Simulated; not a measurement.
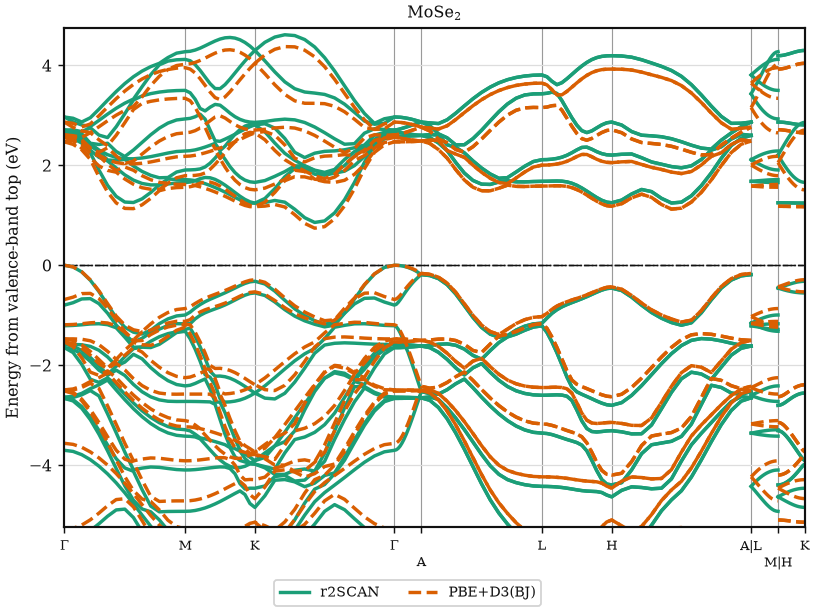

Band structures of MoSe2, space group P6_3/mmc (No. 194), 6 atoms in the cell, by two methods on the same cell. Each is counted from its own valence-band top.

Question: What changes from one method to the other?

Answer: r2SCAN gives a gap of 0.86 eV along the path and PBE+D3(BJ) gives a gap of 0.74 eV along the path.

Settings. r2SCAN: DFT r2SCAN, scalar-relativistic, plane waves, PAW, spin-polarised, 12×12×2 k mesh, 500 eV cutoff. PBE+D3(BJ): DFT PBE+D3(BJ), scalar-relativistic, plane waves, PAW, no spin polarisation, 12×12×2 k mesh, 420 eV cutoff.

The run may have settled in a state above the lowest, so this need not be the ground state. Some starting moments didn't survive the run.

Wall times with 6 atoms in the input: PBE+D3(BJ) single point, 49 s; r2SCAN single point, 2.3 min. They ran on 2 threads of Arm Neoverse V2. This isn't a like-for-like benchmark. The hosts were shared, and the program was a development build.
